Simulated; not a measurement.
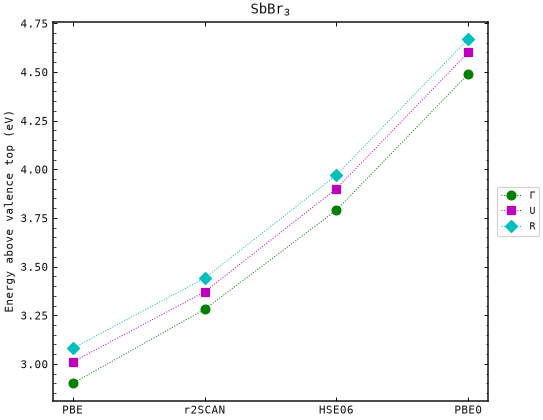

Lowest conduction level at each named k point, counted from the valence-band top at Z, by several methods on one cell of SbBr3, space group Pnma, 16 atoms in the cell, relaxed with r2SCAN+rVV10; a = 8.12 Å, b = 9.77 Å, c = 6.70 Å, α = 90.00°, β = 90.00°, γ = 90.00°. All runs are without spin-orbit coupling and carry no moments. In reduced coordinates of the cell that was run, U is (0, 0.5, 0.5), R is (0.5, 0.5, 0.5) and Z is (0, 0.5, 0).

**Does HSE06 shift these levels rigidly from PBE?**

The shifts are +0.89 eV at Γ, +0.89 eV at U and +0.89 eV at R, and at points that aren't plotted +0.90 eV (X), +0.90 eV (Z), +0.92 eV (Y), +0.90 eV (S) and +0.92 eV (T): over the named points that both runs hold, a spread of 0.03 eV on a mean of 0.90 eV, so one shift describes them well.

**How do the methods rank at Γ?**

From low to high: PBE 2.90, r2SCAN 3.28, HSE06 3.79, PBE0 4.49 eV.

**Do the methods agree on which of these conduction levels is lowest?**

Yes: all put it at Γ.

| method | program | Γ (eV) | U (eV) | R (eV) |
| --- | --- | --- | --- | --- |
| PBE | unnamed code | 2.90 | 3.01 | 3.08 |
| r2SCAN | unnamed code | 3.28 | 3.37 | 3.44 |
| HSE06 | unnamed code | 3.79 | 3.90 | 3.97 |
| PBE0 | unnamed code | 4.49 | 4.60 | 4.67 |

Settings. PBE: built-in PAW set, 4×4×4 k mesh, 420 eV cutoff, Fermi-Dirac smearing of 0.02 eV. r2SCAN: built-in PAW set, 4×4×4 k mesh, 500 eV cutoff, fixed occupations. HSE06: built-in PAW set, 2×2×2 k mesh, 420 eV cutoff, fixed occupations. PBE0: built-in PAW set, 2×2×2 k mesh, 420 eV cutoff, fixed occupations.

Spin-orbit coupling is left out, which matters for Sb and Br. The cell comes from a database of computed structures, and whether it is the stable form of this composition wasn't checked. r2SCAN, HSE06 and PBE0: the PAW data sets were made with another functional. LDA, GGA and most meta-GGA functionals understate gaps. HSE06 and PBE0: the k mesh is coarse, so the values aren't converged, least of all with exact exchange. In reduced coordinates of the cell that was run, X is (0, 0, 0.5), Z is (0, 0.5, 0), Y is (0.5, 0, 0), S is (0.5, 0, 0.5) and T is (0.5, 0.5, 0).

Wall-clock times with 16 atoms in the input: r2SCAN single point, 21 s; PBE band structure, 47 s; PBE0 single point, 64 s; HSE06 single point, 2 min. They ran on one NVIDIA H100 GPU, with 2 threads of AMD EPYC 7R13 (Zen 3). The times give a sense of scale, and aren't a controlled comparison. The hosts were shared with other jobs. The program was a development build.
